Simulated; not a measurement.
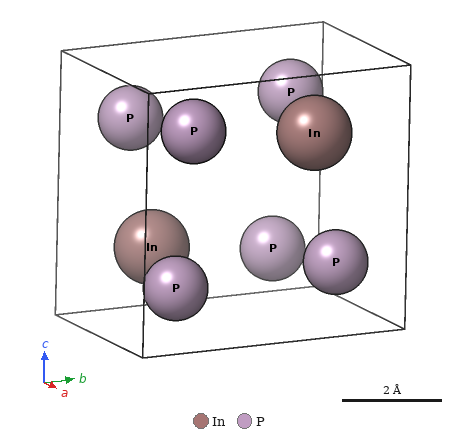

The structure above is drawn in spheres-only style and viewed slightly off an axis. Atoms at the boundary of the simulation cell (the box) are drawn once for each face, edge or corner they touch.

```xyz
8
Lattice="3.7613 2.1716 3.3945 -3.7613 2.1716 3.3945 0.0000 -4.3432 3.3945" Properties=species:S:1:pos:R:3 pbc="T T T"
In    0.0000    0.0000    2.7616
In    0.0000    0.0000    7.4220
P     2.0875   -1.2052    6.2429
P     0.0000    2.4104    6.2429
P    -2.0875   -1.2052    6.2429
P    -2.0875    1.2052    3.9407
P     2.0875    1.2052    3.9407
P     0.0000   -2.4104    3.9407
```

All computed values are from DFT r2SCAN, scalar-relativistic, plane waves, PAW. Settings: a 500 eV plane-wave basis, k-point mesh 6×6×6, Gaussian smearing of 0.1 eV, no spin polarisation.

> How charged are the atoms, by the Bader scheme?

In +0.97 e; P -0.32 e.

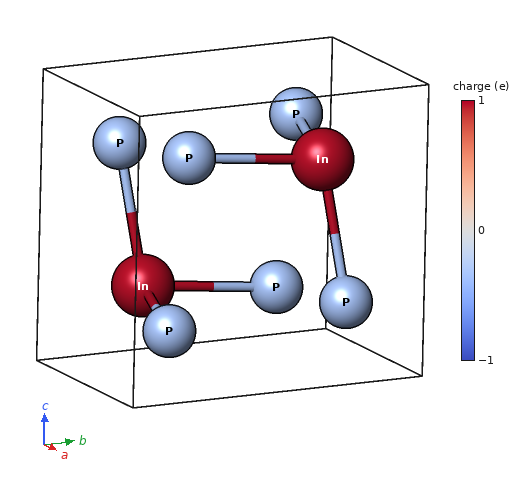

The atoms coloured by those charges.

Source of the structure: a structure as deposited in the Crystallography Open Database. Earlier steps of the study may have refined or changed the cell and positions. The program was used for an electronic-structure calculation on it.

Run time: the r2SCAN single point behind this (8 atoms in its input) took 2.4 min of wall time on one thread of Intel Xeon Platinum 8488C (Sapphire Rapids), with a peak memory of 1.1 GiB. The command was `dft run input.yaml --threads 1 --pin off --max-ram 2560MiB --backend cpu --events-out ev --progress --plain --runs-dir out`. The host was shared with other jobs. The program was a development build.
